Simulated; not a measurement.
Single-point calculation, with input and output: MnS (part 2 of 2)

MnS (Fm-3m, 4 atoms in the cell); DFT r2SCAN+U, scalar-relativistic, plane waves, PAW, Ueff = 2 eV on Mn atom 1 d; Ueff = 2 eV on Mn atom 3 d, spin-polarised; cutoff 500 eV, 6×6×6 k-mesh, Gaussian smearing of 0.05 eV, collinear spins. The structure derives from an entry of the Crystallography Open Database. It belongs to a series of runs on one base structure; here: antiferromagnetic start, free.

Geometry of the input (Å; fractional positions):
```
0.0000  2.6122  2.6122
2.6122  0.0000  2.6122
5.2245  5.2245  0.0000
Mn 0.0000  0.0000  0.0000
S  0.5000  0.5000  0.2500
Mn 0.0000  -0.0000  0.5000
S  0.5000  0.5000  0.7500
```

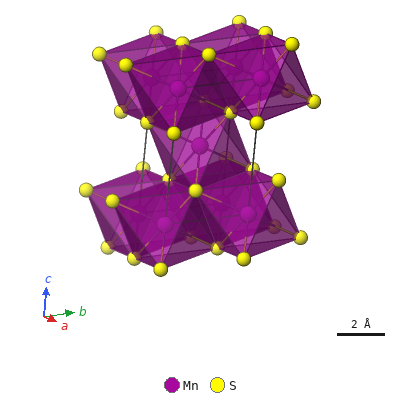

**Figure 1.** The input geometry (polyhedral view of the reduced cell, seen slightly off an axis; polyhedra are completed across the faces of the cell). An atom can appear more than once, as a periodic image.

What the program printed, continued
```
SCF iter   1: F=—  HF=-9622.936653 eV  |F-HF|=—  |Δ(HF+E_count)|=         —  Δρ=5.70e-2 (↑5.70e-2 ↓5.70e-2)  dr2=6.89e0  dr2_τ=9.09e-2  dr2_m=2.65e-1  M=0.000 μB ∫|m|=8.855 μB  β_m=0.30  ethr=3.10e-3  ⟨swp⟩=4.3  Hψ=3857  notcnv=0  defer=1
preconditioner: auto → Resta (q_TF=auto, 2.498 Å⁻¹)  ε∞=6.4  [insulator: Δε(μ)=0.431 eV  Ē_g=9.629 eV  σ=0.050 eV  W_gap=1.00  n_scr=22 (ndim 8)  ℏωp=22.4 eV  f_vac=0.000  D(μ)=0.00/eV (n_scr^D=0)  ε∞_Penn≈6.4]
spin=Collinear: Resta preconditioning applied to the charge; magnetization (m = ρ↑ − ρ↓) channel mixes plain (no charge-response kernel on spin).
SCF iter   2: F=—  HF=-9622.996219 eV  |F-HF|=—  |Δ(HF+E_count)|=   5.96e-2  Δρ=2.33e-2 (↑2.33e-2 ↓2.33e-2)  dr2=8.95e-1  dr2_τ=4.28e-2  dr2_m=1.21e-1  M=0.000 μB ∫|m|=9.134 μB  β_m=1.00  ethr=3.10e-3  ⟨swp⟩=3.0  Hψ=2188  notcnv=0  defer=158  κ⁻¹=1.0e0(r=1)
SCF iter   3: F=—  HF=-9623.812430 eV  |F-HF|=—  |Δ(HF+E_count)|=   8.16e-1  Δρ=8.67e-3 (↑8.67e-3 ↓8.67e-3)  dr2=1.56e-1  dr2_τ=3.87e-3  dr2_m=6.00e-3  M=0.000 μB ∫|m|=9.210 μB  β_m=1.00  ethr=2.13e-3  ⟨swp⟩=2.4  Hψ=1638  notcnv=0  defer=156  κ⁻¹=4.2e-3(r=2)
SCF iter   4: F=—  HF=-9623.896673 eV  |F-HF|=—  |Δ(HF+E_count)|=   8.42e-2  Δρ=4.26e-3 (↑4.26e-3 ↓4.26e-3)  dr2=3.62e-2  dr2_τ=3.20e-4  dr2_m=1.80e-3  M=0.000 μB ∫|m|=9.256 μB  β_m=1.00  ethr=3.71e-4  ⟨swp⟩=2.7  Hψ=1941  notcnv=0  defer=153  κ⁻¹=1.7e-4(r=3)
SCF iter   5: F=—  HF=-9623.918009 eV  |F-HF|=—  |Δ(HF+E_count)|=   2.13e-2  Δρ=1.45e-3 (↑1.45e-3 ↓1.45e-3)  dr2=4.67e-3  dr2_τ=1.95e-4  dr2_m=6.70e-5  M=0.000 μB ∫|m|=9.263 μB  β_m=0.30  ethr=8.62e-5  ⟨swp⟩=2.0  Hψ=1806  notcnv=0  defer=153
Mixer restart at iter 5: flushing history
spin-set hold released at iteration 5 (site moments contracting): the magnetisation degrees of freedom join the quasi-Newton model from the next iteration; the mixer history was flushed
SCF iter   6: F=—  HF=-9623.915000 eV  |F-HF|=—  |Δ(HF+E_count)|=   3.01e-3  Δρ=1.31e-3 (↑1.31e-3 ↓1.31e-3)  dr2=3.29e-3  dr2_τ=5.77e-5  dr2_m=2.13e-4  M=0.000 μB ∫|m|=9.261 μB  β_m=0.30  ethr=1.11e-5  ⟨swp⟩=2.5  Hψ=1623  notcnv=0  defer=150  κ⁻¹=1.0e0(r=1)
SCF iter   7: F=—  HF=-9623.913961 eV  |F-HF|=—  |Δ(HF+E_count)|=   1.04e-3  Δρ=9.99e-4 (↑9.99e-4 ↓9.99e-4)  dr2=4.65e-4  dr2_τ=2.44e-5  dr2_m=5.06e-4  M=0.000 μB ∫|m|=9.256 μB  β_m=0.30  ethr=7.84e-6  ⟨swp⟩=2.0  Hψ=1748  notcnv=0  defer=150  κ⁻¹=7.4e-2(r=2)
SCF iter   8: F=—  HF=-9623.914521 eV  |F-HF|=—  |Δ(HF+E_count)|=   5.60e-4  Δρ=5.85e-4 (↑5.85e-4 ↓5.85e-4)  dr2=7.79e-5  dr2_τ=1.08e-5  dr2_m=1.87e-4  M=0.000 μB ∫|m|=9.254 μB  β_m=0.30  ethr=1.11e-6  ⟨swp⟩=2.0  Hψ=1696  notcnv=0  defer=150  κ⁻¹=2.3e-2(r=3)
SCF iter   9: F=—  HF=-9623.914859 eV  |F-HF|=—  |Δ(HF+E_count)|=   3.39e-4  Δρ=2.34e-4 (↑2.34e-4 ↓2.34e-4)  dr2=4.67e-5  dr2_τ=2.71e-6  dr2_m=1.65e-5  M=0.000 μB ∫|m|=9.254 μB  β_m=0.30  ethr=1.86e-7  ⟨swp⟩=2.6  Hψ=1708  notcnv=0  defer=150  κ⁻¹=6.0e-4(r=4)
Mixer restart at iter 9: flushing history
SCF iter  10: F=-9623.945807 eV  HF=-9623.914870 eV  |F-HF|=3.09e-2  |Δ(HF+E_count)|=         —  Δρ=2.34e-4 (↑2.34e-4 ↓2.34e-4)  dr2=4.67e-5  dr2_τ=2.71e-6  dr2_m=1.65e-5  M=0.000 μB ∫|m|=9.254 μB  β_m=0.30  ethr=1.11e-7  ⟨swp⟩=1.0  Hψ=874  notcnv=0  defer=150
SCF iter  11: F=-9623.946861 eV  HF=-9623.930833 eV  |F-HF|=1.60e-2  |Δ(HF+E_count)|=   1.60e-2  Δρ=3.52e-4 (↑3.52e-4 ↓3.52e-4)  dr2=4.86e-5  dr2_τ=2.90e-6  dr2_m=6.58e-5  M=0.000 μB ∫|m|=9.248 μB  β_m=0.30  ethr=1.11e-7  ⟨swp⟩=2.0  Hψ=1546  notcnv=0  defer=150  κ⁻¹=1.0e0(r=1)
SCF iter  12: F=-9623.948073 eV  HF=-9623.948045 eV  |F-HF|=2.86e-5  |Δ(HF+E_count)|=   1.72e-2  Δρ=6.77e-4 (↑6.77e-4 ↓6.77e-4)  dr2=2.35e-4  dr2_τ=6.08e-6  dr2_m=2.58e-4  M=0.000 μB ∫|m|=9.233 μB  β_m=0.30  ethr=1.11e-7  ⟨swp⟩=2.6  Hψ=1682  notcnv=0  defer=150  κ⁻¹=2.5e-4(r=2)
SCF iter  13: F=-9623.948182 eV  HF=-9623.948180 eV  |F-HF|=2.78e-6  |Δ(HF+E_count)|=   1.35e-4  Δρ=2.11e-4 (↑2.11e-4 ↓2.11e-4)  dr2=2.14e-5  dr2_τ=8.79e-7  dr2_m=1.90e-5  M=0.000 μB ∫|m|=9.231 μB  β_m=0.30  ethr=1.11e-7  ⟨swp⟩=2.1  Hψ=1589  notcnv=0  defer=150  κ⁻¹=3.6e-5(r=3)
SCF iter  14: F=-9623.948190 eV  HF=-9623.948186 eV  |F-HF|=4.75e-6  |Δ(HF+E_count)|=   6.08e-6  Δρ=1.02e-4 (↑1.02e-4 ↓1.02e-4)  dr2=7.34e-6  dr2_τ=1.35e-7  dr2_m=4.85e-6  M=0.000 μB ∫|m|=9.231 μB  β_m=0.30  ethr=5.10e-8  ⟨swp⟩=2.0  Hψ=1400  notcnv=0  defer=150  κ⁻¹=2.1e-5(r=4)
SCF iter  15: F=-9623.948192 eV  HF=-9623.948191 eV  |F-HF|=1.21e-6  |Δ(HF+E_count)|=   5.31e-6  Δρ=3.02e-5 (↑3.02e-5 ↓3.02e-5)  dr2=1.86e-6  dr2_τ=2.80e-8  dr2_m=1.08e-7  M=0.000 μB ∫|m|=9.230 μB  β_m=0.30  ethr=1.75e-8  ⟨swp⟩=2.0  Hψ=1496  notcnv=0  defer=150  κ⁻¹=5.1e-6(r=5)
SCF iter  16: F=-9623.948192 eV  HF=-9623.948192 eV  |F-HF|=2.92e-8  |Δ(HF+E_count)|=   1.53e-6  Δρ=7.38e-6 (↑7.38e-6 ↓7.38e-6)  dr2=1.32e-7  dr2_τ=2.21e-9  dr2_m=4.65e-9  M=0.000 μB ∫|m|=9.230 μB  β_m=0.30  ethr=4.42e-9  ⟨swp⟩=2.0  Hψ=1332  notcnv=0  defer=150  κ⁻¹=1.9e-7(r=6)
SCF iter  17: F=-9623.948193 eV  HF=-9623.948193 eV  |F-HF|=4.27e-9  |Δ(HF+E_count)|=   5.00e-8  Δρ=6.54e-6 (↑6.54e-6 ↓6.54e-6)  dr2=3.37e-8  dr2_τ=8.92e-10  dr2_m=1.62e-8  M=0.000 μB ∫|m|=9.230 μB  ethr=2.38e-10  ⟨swp⟩=13.4  Hψ=7319  notcnv=0
SCF 1 converged in 17 iterations: F = -9623.948193 eV  dr2 = 3.37e-8
  greatest PAW one-centre occupation: 1.005 electrons in one spin orbital (limit 2), on the Mn atom at site 2 (counted from 0), in its partial waves of l = 1
this state was not tested for a lower state beside it, because the mixer in use, unlike msr1, does not test its closes by its own steps (another_mixer; see scf.mixing.algorithm and scf.lower_state_search)
SCF converged after 17 iterations
Magnetization: 0.0000 μB (21.0000 up, 21.0000 down)
Absolute magnetization: 9.2320 μB (∫|ρ↑−ρ↓|, with the PAW one-centre terms)
Spin contamination: 4.8351 ħ² per cell (⟨S²⟩ above its minimum at these occupations)
Per-site moments (μB) at R_I (Å): [(4.332552091491325, 1.0775530796250001), (-3.238428774285224e-16, 1.0775530796250001), (-4.332552091491325, 1.0775530796250001), (3.8177300947513637e-16, 1.0775530796250001)]
Free energy (F): -9623.948193 eV
Harris-Foulkes:  -9623.948193 eV  (|F-HF|=4.27e-9)
Internal energy: -9623.948193 eV  (E = F + TS)
E sigma→0 (E₀):  -9623.948193 eV
Fermi energy:    10.368368 eV
--- Per-component energies (eV) ---
  E_band       = -641.263262
  E_kinetic    = 812.091455
  E_local      = -4938.029185  (includes V_loc(G=0)·N_el)
  E_nonlocal   = 568.371287
  E_hartree    = 2028.496693
  E_xc         = -397.450123
  E_vxc        = -502.877225  (∫ρ·V_xc dr)
  E_hubbard    = -0.035595  (on-site DFT+U / exact-exchange correction)
  E_vhub       = -0.071206  (the Hubbard potential's part of the band-sum identity)
  E_paw        = -3857.801409  (= ΣΔE_a)
  E_vpaw       = -667.723820  (= ΣTr[D̂ρ^β])
  E_aug_tail   = -0.000007  (compensation charges beyond the density's cutoff)
  E_vtau       = 29.969648  (kinetic-family band-sum trace: ∫τ·v_τ [+ j·A + Jᵃ·Aᵃ] dr)
  E_ewald      = -3838.805689
  E_core_change = -0.785620  (= ΣΔE_core)
  E_smearing   = -0.000000  (= −TS)
  E_closure    = -0.000000  (closes the sum)
  Σ components = -9623.948193   (vs F -9623.948193, Δ=0.00e0)
DFT+U double counting: amf (around mean field; hamiltonian.hubbard.double_counting)
--- Specified on-site occupations, and those of the state reported ---
  electrons in the specified blocks: 9.9000 specified, 10.7270 found
  site 0 (l=d) ↓: largest change of an orbital's occupation 0.1346; electrons 0.1000 specified, 0.4092 found; spectral distance 0.1917
  site 2 (l=d) ↑: largest change of an orbital's occupation 0.1346; electrons 0.1000 specified, 0.4092 found; spectral distance 0.1917
  site 0 (l=d) ↑: largest change of an orbital's occupation 0.0256; electrons 4.8500 specified, 4.9543 found; spectral distance 0.0484
  site 2 (l=d) ↓: largest change of an orbital's occupation 0.0256; electrons 4.8500 specified, 4.9543 found; spectral distance 0.0484
--- Forces (eV/Å), atoms counted from 1 ---
  atom   1  Mn    -0.00000000    -0.00000000    -0.00000000
  atom   2  S     -0.00000000    -0.00000000     0.00000000
  atom   3  Mn     0.00000000    -0.00000000     0.00000000
  atom   4  S      0.00000000     0.00000000    -0.00000000
  max |Σ_I F_I| component: 1.36e-28 eV/Å
--- Stress (GPa, compression-positive) ---
       -2.749726      -0.169225       0.169225
       -0.169225      -2.749726       0.169225
        0.169225       0.169225      -2.749726
  P = ⅓ Tr σ = -2.7497 GPa (-27.497 kbar)
--- Band table (eV; the first three rows and the last of 64) ---
  k-point 0 ↑: bands = ["-75.3820", "-69.1987", "-42.8765", "-42.8702", "-42.8702", "-36.7172", "-36.7172", "-36.7107", "-4.8689", "-3.5358", "3.2263", "5.3676", "5.3676", "6.5049", "6.5049", "6.7293", "8.2624", "8.2624", "8.2698", "8.3597", "8.3597", "11.9652", "11.9652", "12.0506", "12.9127", "13.0430", "13.0430", "13.6422", "16.2565", "16.2565", "19.5999", "19.6433"]
  k-point 1 ↑: bands = ["-75.3820", "-69.1987", "-42.8765", "-42.8702", "-42.8702", "-36.7172", "-36.7172", "-36.7107", "-4.7985", "-3.6534", "3.4781", "5.4012", "5.4012", "6.5075", "6.5075", "6.6501", "7.7969", "7.7969", "7.8630", "8.8403", "8.8403", "11.9433", "11.9433", "12.0044", "12.9397", "12.9397", "13.3251", "13.8921", "16.5420", "16.5420", "18.9890", "19.6005"]
  k-point 2 ↑: bands = ["-75.3820", "-69.1987", "-42.8765", "-42.8702", "-42.8702", "-36.7172", "-36.7172", "-36.7107", "-4.5965", "-3.9452", "4.1507", "5.4763", "5.4763", "6.2018", "6.5134", "6.5134", "7.2829", "7.4076", "7.4076", "9.2609", "9.2609", "11.8844", "11.8881", "11.8881", "12.7582", "12.7582", "14.0984", "14.5251", "17.2764", "17.2764", "18.0829", "19.0015"]
  k-point 31 ↓: bands = ["-75.3817", "-69.1982", "-42.8757", "-42.8741", "-42.8741", "-36.7234", "-36.7234", "-36.7092", "-3.3636", "-3.3636", "4.2363", "4.2421", "4.7938", "5.0502", "5.5537", "5.8199", "6.7920", "7.0368", "7.1520", "8.2476", "8.6125", "11.8951", "12.2658", "12.4941", "12.4943", "12.8298", "14.9058", "15.0099", "16.8959", "17.4103", "18.4681", "18.6130"]
Occupation matrices written to [file]
--- Löwdin populations: 4 sites ---
  site symbol       q [e]    m [muB]
     0     Mn     13.8998     4.5537
     1      S      6.9754     0.0000
     2     Mn     13.8998    -4.5537
     3      S      6.9754     0.0000
  spilling = 0.005943 (of n_electrons = 42.000000)
--- Occupation matrices: 2 shells (run DFT+U table (all-electron-ortho-atomic); ε = 2.00e-2, under-converged) ---
  Mn0 d_3D: site group Oh (m-3m); on the run's cell D3d (-3m)
  Mn0 d_3D up     Tr n = 4.9543  λ = 0.984 0.984 0.995 0.995 0.996  [5× z2 0.20 (T2g 0.60) T2g(0.60)/Eg(0.80)]
  Mn0 d_3D dn     Tr n = 0.4092  λ = 0.033 0.033 0.034 0.155 0.155  [3× xz 0.33 (T2g 1.00) T2g(1.00)/Eg(0.67) | 2× z2 0.50 (Eg 1.00) Eg(1.00)/Eg(1.00)]
  specified occupation → Mn0 d_3D up: matrix, ‖Δ‖_F = 0.0484, Tr Δ = -0.1043, displaced = 0.0522, d_λ = 0.0484; orbital distance = 0.0000
  specified occupation → Mn0 d_3D dn: matrix, ‖Δ‖_F = 0.1917, Tr Δ = -0.3092, displaced = 0.1546, d_λ = 0.1917; orbital distance = 0.0000
  Mn2 d_3D: site group Oh (m-3m); on the run's cell D3d (-3m)
  Mn2 d_3D up     Tr n = 0.4092  λ = 0.033 0.033 0.034 0.155 0.155  [3× xz 0.33 (T2g 1.00) T2g(1.00)/Eg(0.67) | 2× z2 0.50 (Eg 1.00) Eg(1.00)/Eg(1.00)]
  Mn2 d_3D dn     Tr n = 4.9543  λ = 0.984 0.984 0.995 0.995 0.996  [5× z2 0.20 (T2g 0.60) T2g(0.60)/Eg(0.80)]
  specified occupation → Mn2 d_3D up: matrix, ‖Δ‖_F = 0.1917, Tr Δ = -0.3092, displaced = 0.1546, d_λ = 0.1917; orbital distance = 0.0000
  specified occupation → Mn2 d_3D dn: matrix, ‖Δ‖_F = 0.0484, Tr Δ = -0.1043, displaced = 0.0522, d_λ = 0.0484; orbital distance = 0.0000
  Tr n, λ and their labels are of the run-group-symmetrised matrices; stabiliser: 24 of 48 elements of G0×{1,Θ} (closed), max defect 2.6e-15 at τ = 1.6e-2
```

Results in brief

| quantity | value |
| --- | --- |
| outcome | converged |
| space group (tolerance 0.01 Å) | Fm-3m (225) |
| electrons treated | 42 |
| free energy | −9623.9482 eV |
| Fermi energy | 10.368 eV |
| gap on the k-point mesh | 1.88 eV |
| net moment of the cell | 0.00 μB |
| integrated absolute moment | 9.23 μB |
| pressure | −2.75 GPa |
| largest force (length of the vector) | under 0.001 eV/Å |
| hardware | 4 threads of Arm Neoverse V2, 24 GiB of memory available, shared host |
| wall time | 6.3 s (CPU time 23 s) |
| peak memory | 0.68 GiB |

Warnings of the run: the state was not tested for a lower one.
